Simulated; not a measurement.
System: SnO, space group P4/nmm (No. 129).

The given structure:
```
CELL_PARAMETERS angstrom
3.80200 0.00000 0.00000
0.00000 3.80200 0.00000
0.00000 0.00000 4.83600
ATOMIC_POSITIONS crystal
Sn 0.00000 0.50000 0.23850
Sn 0.50000 0.00000 0.76150
O 0.00000 0.00000 0.00000
O 0.50000 0.50000 0.00000
```

How it was computed, with an electronic-structure code: one atom of a crystal moved over a plane, all else fixed, by plane-wave density functional theory with PAW datasets, free energies less that of the undisturbed cell. Level: PBEsol, no spin polarisation.

- wave cutoff: 420 eV
- k mesh: 12×12×10
- occupations: Gaussian
- smearing width: 0.15 eV
- k shift: (0, 0, 0) (mesh steps)
- start: as given
- moved atom: 3
- direction 1: (1, 0, 0) (Cartesian unit vector)
- direction 2: (0, 0, 1) (Cartesian unit vector)

Describe the result: the map of the energy change over displacement d2 and displacement d1. The grid: displacement d2 −0.3, 0, 0.3 Å; displacement d1 −0.3, 0, 0.3 Å.

At the origin the energy is lower than all eight neighbouring grid points, so a minimum lies at or close to the given structure. The energy change is least, 0.00 eV/cell, at displacement d2 of 0 Å and displacement d1 of 0 Å, and largest, 1.15 eV/cell, at displacement d2 of −0.3 Å and displacement d1 of −0.3 Å (and at equivalent points).

Energy change (eV/cell); rows displacement d1 (Å), columns displacement d2 (Å):
```
      -0.3     0   0.3
-0.3  1.15  0.40  0.46
   0  0.30  0.00  0.30
 0.3  1.15  0.40  0.46
```

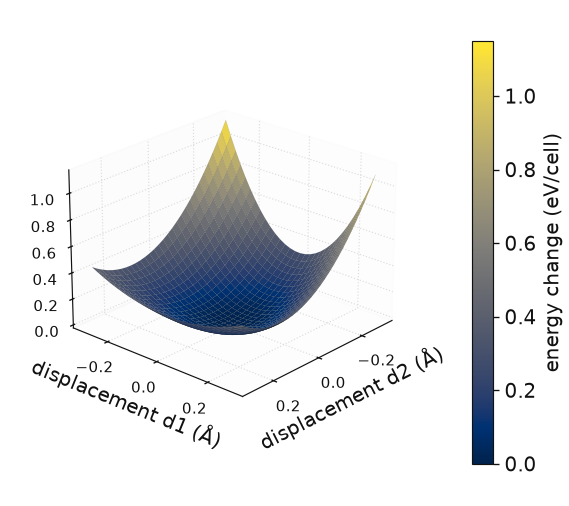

Keep in mind: reference crystal is not relaxed.

Timing: 8 of the runs behind this (PBEsol single point; inputs of 4 atoms) needed 6.5 s to 2.5 min of wall time each (median 2.1 min), on 1 to 2 threads of Intel Xeon Platinum 8488C (Sapphire Rapids) or Intel Xeon at 2.5 GHz (Skylake/Cascade Lake). Launch command of the longest: `dft run input.yaml --threads 1 --pin off --max-ram 2560MiB --backend cpu --events-out ev --progress --plain --runs-dir out`. The hosts were shared, so the times are rough. The program was a development build.
